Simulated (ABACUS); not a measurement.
**A series of single points on RuSi**

System: RuSi (Pm-3m, 2 atoms in the cell).
Method: Kohn-Sham DFT of a periodic cell, PBE, PseudoDojo NC SR 0.4.1 PBE standard, no spin polarisation (ABACUS 3.10.1).

The 7 runs differ only in the geometry, by an even scaling of the cell at fixed fractional positions. The structure derives from a Materials Project entry.

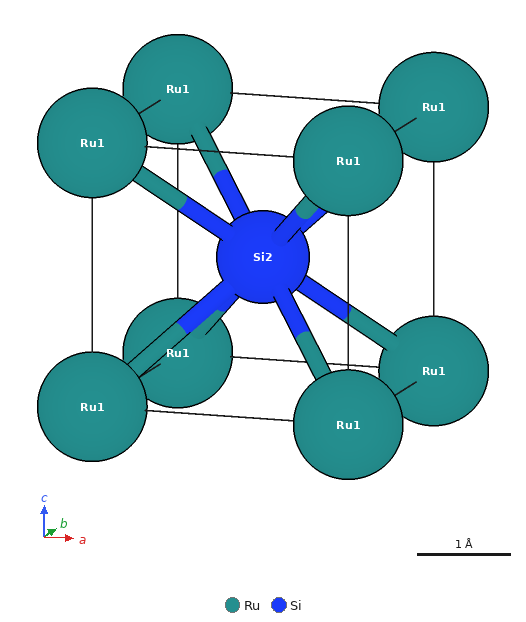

Figure 1. The structure of run 4 (ball-and-stick view of the cell of the calculation, seen slightly off an axis; atoms are numbered from 1 in the order of the input).

**Input file of run 4**
```
INPUT_PARAMETERS
suffix              SiRu
calculation         scf
basis_type          pw
pseudo_dir          ./
symmetry            1
dft_functional      pbe
ecutwfc             84
pseudo_rcut         10
nspin               1
nbands              14
ks_solver           dav
smearing_method     fd
smearing_sigma      0.00367493
scf_thr             1e-08
scf_nmax            100
mixing_type         broyden
mixing_beta         0.7
cal_force           1
cal_stress          1
kpar                4
```

**File STRU of run 4**
```
ATOMIC_SPECIES
Ru 101.0700 Ru.upf
Si 28.0850 Si.upf

LATTICE_CONSTANT
1.8897261246

LATTICE_VECTORS
2.9161240700 0.0000000000 0.0000000000
0.0000000000 2.9161240700 0.0000000000
0.0000000000 0.0000000000 2.9161240700

ATOMIC_POSITIONS
Direct

Ru
0.0
1
0.0000000000 0.0000000000 0.0000000000 1 1 1

Si
0.0
1
0.5000000000 0.5000000000 0.5000000000 1 1 1
```

**File KPT of run 4**
```
K_POINTS
0
Gamma
9 9 9 0 0 0
```

Command:
```bash
OMP_NUM_THREADS=1 mpirun -np 4 abacus > log
```

Run 5 differs from it as follows:
```diff
-2.9161240700 0.0000000000 0.0000000000
-0.0000000000 2.9161240700 0.0000000000
-0.0000000000 0.0000000000 2.9161240700
+2.9354367128 0.0000000000 0.0000000000
+0.0000000000 2.9354367128 0.0000000000
+0.0000000000 0.0000000000 2.9354367128
```

**Results, with one run withheld**

```tsv
run	volume per atom (Å³)	free energy per atom, from the lowest run given (meV)	pressure (GPa)
1	11.655	74.39	26.06
2	11.903	39.80	18.71
3	12.151	16.08	11.99
4	12.399	2.18	5.99
5	12.647	?	?
6	12.895	0.00	−4.24
7	13.143	9.98	−8.57
```

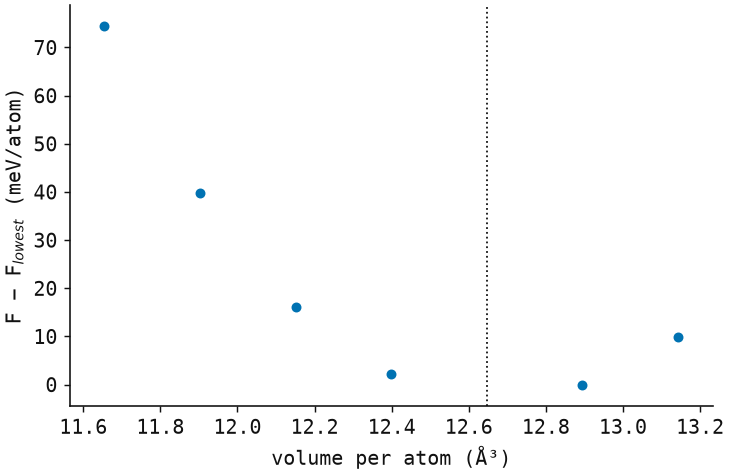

Figure 2. Free energy per atom of the runs given; the dotted line marks run 5.

Estimate the energy of run 5 from the others.

A cubic polynomial in V^(−2/3) (the Birch–Murnaghan form), fitted to the 6 runs given, misses them by at most 0.02 meV per atom. With x = V^(−2/3) − 0.18727 Å⁻², it reads F = 4.6867 + 4569.8 x + 6.8722e+05 x² + 7.2281e+05 x³ (meV per atom). At run 5 it gives −2.88 meV per atom, and the run itself gives −2.88. The slope of the fit gives a pressure −dF/dV of 0.62 GPa there, and the run prints 0.60 GPa. The fit has its minimum at 12.677 Å³ per atom, where V d²F/dV² gives 258 GPa: the bulk modulus at this level, since symmetry fixes the shape and the positions.

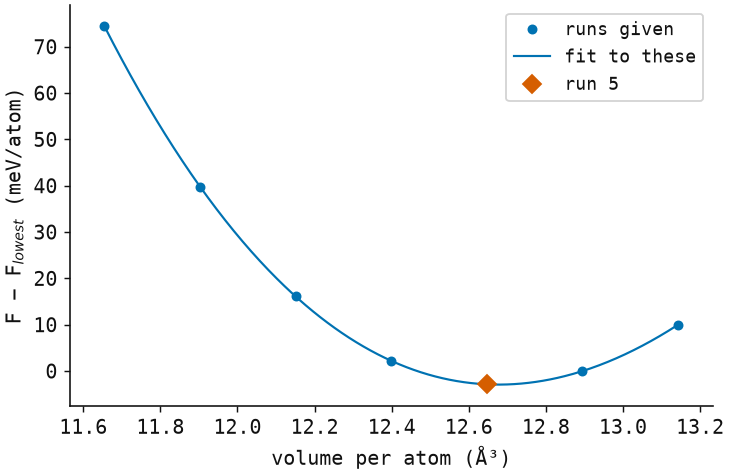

Figure 3. The fit and the withheld run.

**Some lines of the output (run 5)**
```
[...]
                          Volume (Bohr^3) = 170.693
                             Volume (A^3) = 25.294
 E_Fermi        1.4763744886         20.0871054273
 E_Fermi        1.3501883941         18.3702555335
 E_Fermi        1.4291153167         19.4441114060
 E_Fermi        1.4215903509         19.3417289940
 E_Fermi        1.4215632867         19.3413607665
 E_Fermi        1.4214821972         19.3402574876
 E_KS(sigma->0) -210.7168166721      -2866.9493711618
 E_Fermi        1.4215083809         19.3406137354
 final etot is -2866.9509341 eV
 EFERMI = 19.340613735 eV
 TOTAL-PRESSURE: 6.008220 KBAR
 !FINAL_ETOT_IS -2866.9509341129432869 eV
```

Wall time of the runs with 2 atoms in the input: PBE single point, 3.8 s on 4 MPI ranks of Intel Xeon Platinum 8581C (Emerald Rapids); PBE equation of state (6 runs), 4 to 8 s each on 4 MPI ranks of Intel Xeon Platinum 8259CL (Skylake/Cascade Lake). Each time covers all that its run computed. The hosts were shared with other jobs.
